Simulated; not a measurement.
**CdO: density, localisation and related maps**

```
Cd O
1.0
     0.00000    0.00000    5.63322
    -7.30036    0.00000    0.00000
     3.65018   -6.32230    0.00000
Cd O
8 8
Direct
  0.49297 0.16667 0.33333
  0.49297 0.16667 0.83333
  0.49297 0.66667 0.33333
  0.49297 0.66667 0.83333
  0.99297 0.33333 0.16667
  0.99297 0.33333 0.66667
  0.99297 0.83333 0.16667
  0.99297 0.83333 0.66667
  0.88734 0.16667 0.33333
  0.88734 0.16667 0.83333
  0.88734 0.66667 0.33333
  0.88734 0.66667 0.83333
  0.38734 0.33333 0.16667
  0.38734 0.33333 0.66667
  0.38734 0.83333 0.16667
  0.38734 0.83333 0.66667
```

Space group P6₃mc; a cell that goes back to a database of computed crystals (as listed there, or changed since), not necessarily the ambient phase.

These are results of an electronic-structure code, DFT r2SCAN, scalar-relativistic, plane waves, PAW, not measurements.

Core electrons are frozen (PAW), and the valence fields are smoothed inside the atomic spheres.

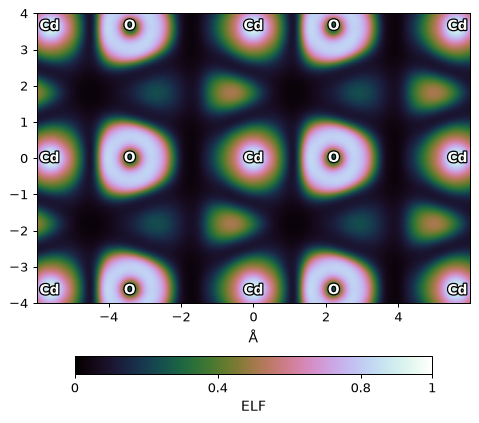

Figure 1. Electron localisation function on the (010) plane of the calculation cell.

Interpret the plot.

Answer. The plane passes through Cd and O nuclei.
The features right at Cd lie inside the PAW spheres, where the map follows smoothed inner orbitals and isn't to be read closely.

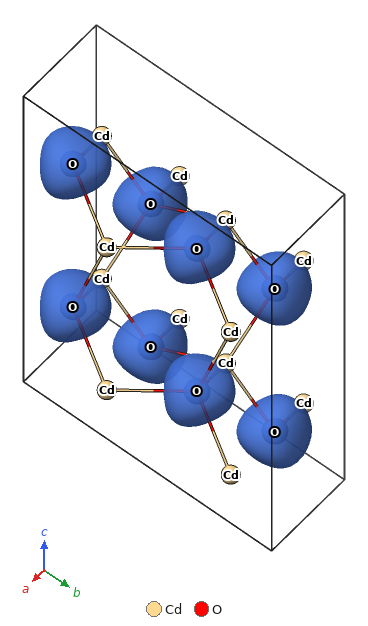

Figure 2. Isosurface of the electron localisation function at 0.65 (blue), seen slightly off an axis. Core shells and regions of very low density are left out. Sticks mark near contacts.

Describe the localisation domains.

Answer. The surface consists of eight regions wrapped around O (the valence shell of each), counted in one cell of 16 atoms. Any copies at cell faces, edges or corners count once. Profiles from the grid: Cd–O (2.19 Å): the ELF peaks at about 0.85 in the valence shell of O, 0.6 Å from its nucleus, and drops to about 0.10 between the two atoms (no shared electron pair shows on this line).

The r2SCAN cell relaxation behind this (16 atoms in its input) took 6.1 min of wall time on 2 threads of AMD EPYC 7R43 (Zen 3), with a peak memory of 1.8 GiB. The command was `dft run input.yaml --threads 2 --pin off --max-ram 5120MiB --backend cpu --events-out ev --progress --plain --runs-dir out`. The host was shared, so the time is rough. The program was a development build.
